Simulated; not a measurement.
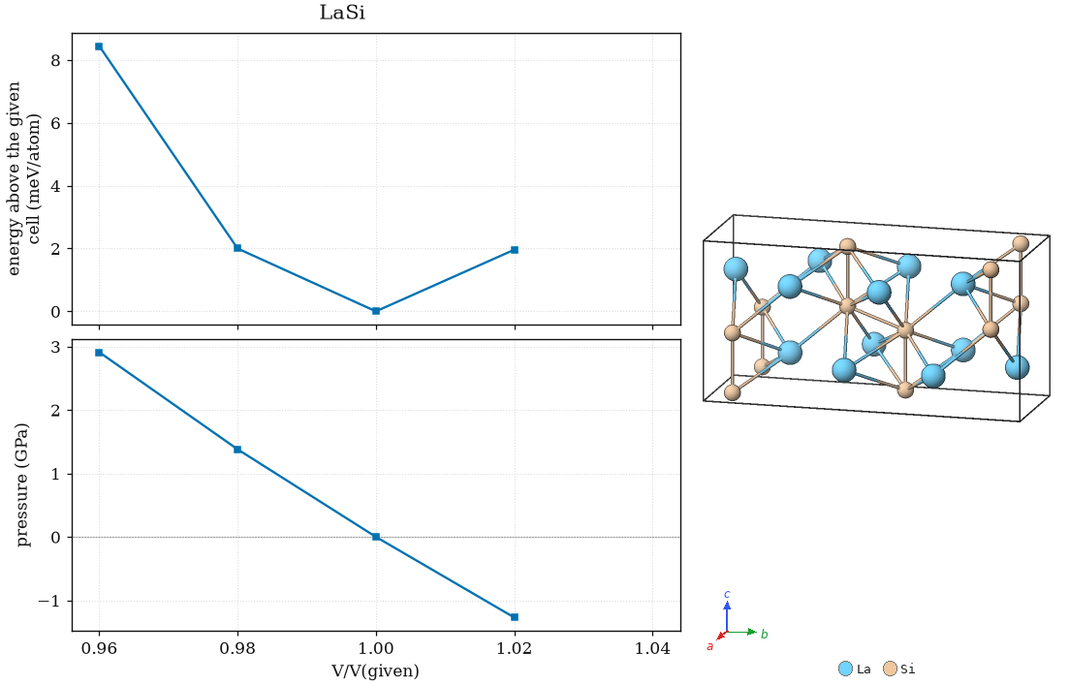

The picture above shows the energy above the given cell and pressure against V/V(given) for LaSi, space group Cmcm (No. 63). The conventional cell is drawn beside the plot.

Cell as given: a = 6.912 Å, b = 6.912 Å, c = 6.570 Å, α = 90.00°, β = 90.00°, γ = 141.99°; 8 atoms.

Calculation: plane-wave density functional theory, PAW datasets, Gaussian smearing 0.05 eV: equation of state, the given zero-pressure cell scaled in volume with shape and atoms relaxed (as far as symmetry leaves them free). Level: revPBE with D3(BJ), no spin polarisation. The state reached is without moments.

exact exchange fraction 0; fraction rule fixed; exchange screening 0 1/Å; wave cutoff 420 eV; k mesh 6×6×4.

V(given) is 24.16 Å³/atom.

The point at V/V(given) 1.04 is left out of the plot. What does the calculation give there?

```json
{"V/V(given)": "1.04", "energy above the given cell (meV/atom)": "7.55", "pressure (GPa)": "-2.45"}
```

Note: no spin-orbit coupling, which matters for these elements.

Run times: 5 of the runs behind this (inputs of 8 atoms) needed 27 to 33 s of wall time each (median 29 s), on 8 threads of Intel Xeon at 2.5 GHz (Skylake/Cascade Lake). The hosts were shared, and the program was a development build.
